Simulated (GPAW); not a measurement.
This input was run:

```python
from ase import Atoms
from ase.dft.bandgap import bandgap
from ase.io import write
from ase.units import GPa
from gpaw import GPAW, PW

atoms = Atoms(['Ga', 'Ga', 'Ga', 'Ga', 'S', 'S', 'S', 'S'],
              cell=[[3.585, 0.0, 0.0],
                    [-1.7925, 3.1047010726, 0.0],
                    [0.0, 0.0, 15.5]],
              scaled_positions=[[0.6666666667, 0.3333333333, 0.83],
                                [0.3333333333, 0.6666666667, 0.33],
                                [0.6666666667, 0.3333333333, 0.67],
                                [0.3333333333, 0.6666666667, 0.17],
                                [0.6666666667, 0.3333333333, 0.4],
                                [0.3333333333, 0.6666666667, 0.9],
                                [0.6666666667, 0.3333333333, 0.1],
                                [0.3333333333, 0.6666666667, 0.6]],
              pbc=True)

calc = GPAW(mode=PW(600),
            xc='MGGA_X_R2SCAN+MGGA_C_R2SCAN',
            kpts={'size': (6, 6, 2), 'gamma': True},
            occupations={'name': 'fermi-dirac', 'width': 0.05},
            nbands=35,
            convergence={'density': 1e-05, 'energy': 1e-05},
            maxiter=150,
            txt='gpaw.txt')
atoms.calc = calc
energy = atoms.get_potential_energy()
forces = atoms.get_forces()
stress = atoms.get_stress()
calc.write('gs.gpw')
write('result.traj', atoms)
print(f'Energy: {energy:.6f} eV')
print('Forces (eV/A):')
print(forces.round(4))
print('Stress (GPa):', (stress / GPa).round(3))
print('Fermi level:', round(calc.get_fermi_level(), 4), 'eV')
print(f'Gap: {bandgap(calc)[0]:.4f} eV, direct: {bandgap(calc, direct=True)[0]:.4f} eV')

path = atoms.cell.bandpath('GMKGALHA,LM,KH', npoints=80, eps=1e-4)
bs_calc = calc.fixed_density(kpts=path, symmetry='off', nbands=63,
                             convergence={'bands': 'CBM+6.0', 'eigenstates': 1e-6}, txt='bands.txt')
bs = bs_calc.band_structure()
bs.write('bs.json')
print(f'Gap on the path: {bandgap(bs_calc)[0]:.4f} eV')
```

System: GaS, space group P6_3/mmc (No. 194), 8 atoms in the cell.

Computed with GPAW: r2SCAN, GPAW PAW data sets (gpaw-data 1.2.1), no spin polarisation, no spin-orbit coupling, 6×6×2 k mesh, 600 eV cutoff, Fermi-Dirac smearing of 0.05 eV.

What will the band structure look like? The path is Γ–M–K–Γ–A–L–H–A|L–M|K–H.

A semiconductor. The gap along this path is 1.86 eV and indirect, from the valence-band top at Γ to the conduction-band bottom at M; the smallest direct gap is 2.16 eV, at Γ. The top valence level at Γ is a single band, not degenerate (spin aside). The top valence band spans 2.0 eV and the lowest conduction band 1.7 eV. The direct gaps are 2.16 eV at Γ, 4.06 eV at L and 4.04 eV at K.

The PAW data sets were made with another functional. LDA, GGA and most meta-GGA functionals understate gaps. The potentials hold the d shell of Ga in the core, which widens gaps.

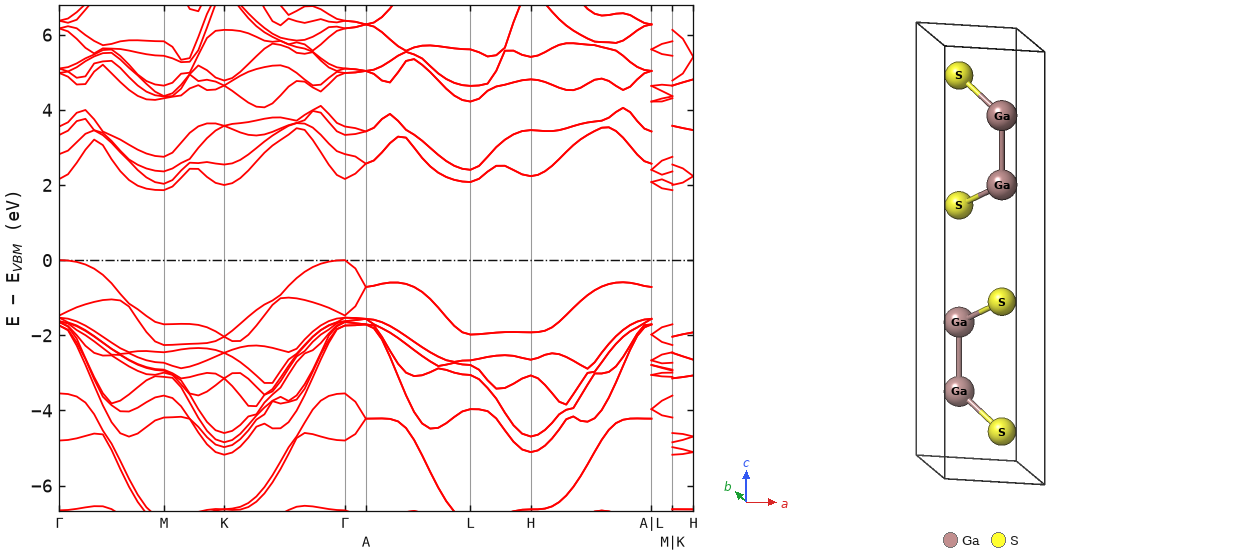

Band structure, beside the structure. Energies are counted from the top of the valence band.

Run time: the r2SCAN band structure behind this (8 atoms in its input) took 6.5 min on one thread of AMD EPYC 9R45 (Zen 5). The host was shared, so the time is rough.
